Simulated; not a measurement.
The coordinates of a crystal:

```cif
data_structure
_symmetry_space_group_name_H-M 'P 1'
_symmetry_Int_Tables_number 1
_cell_length_a 2.4455
_cell_length_b 4.2335
_cell_length_c 6.7353
_cell_angle_alpha 90.000
_cell_angle_beta 90.000
_cell_angle_gamma 90.000
_cell_volume 69.73
loop_
_atom_site_label
_atom_site_type_symbol
_atom_site_fract_x
_atom_site_fract_y
_atom_site_fract_z
_atom_site_occupancy
C1 C 0.50000 0.66670 0.50000 1
C2 C 0.00000 0.83330 0.50000 1
C3 C 0.50000 0.16670 0.00000 1
C4 C 0.00000 0.33330 0.00000 1
C5 C 0.00000 0.66670 0.00000 1
C6 C 0.50000 0.83330 0.00000 1
C7 C 0.00000 0.16670 0.50000 1
C8 C 0.50000 0.33330 0.50000 1
```

Q: Give a crystallographic description of this input.

A: The element is carbon. It belongs to space group Fmmm (No. 69) and has a face-centred orthorhombic lattice. The cell holds eight atoms. The C atoms are each bonded to three C in a trigonal planar arrangement at 1.41 Å. The contacts within bonding distance build C layers parallel to (001).

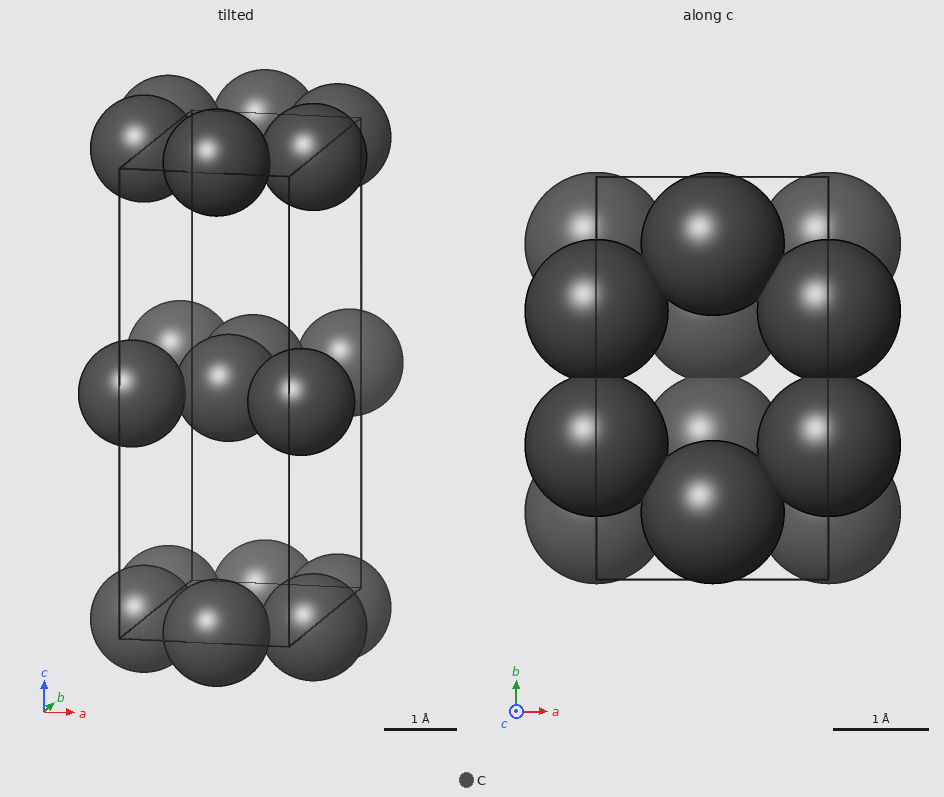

The figure gives a space-filling picture of the atoms, viewed slightly off an axis and along the c axis. Thin lines show the conventional unit cell, with boundary atoms drawn in all their periodic places.

The cell started as a structure listed in the Materials Project. This is the structure after a relaxation with the program, DFT LDA, scalar-relativistic, plane waves, PAW.

Cost: a run of the LDA cell relaxation behind this (4 atoms in its input) took 2.2 min of wall time on one thread of AMD EPYC 7R43 (Zen 3), with a peak memory of 0.49 GiB. Launch command: `dft run input.yaml --threads 1 --pin off --max-ram 2560MiB --backend cpu --events-out ev --progress --plain --runs-dir out`. The host was shared, and the program was a development build.
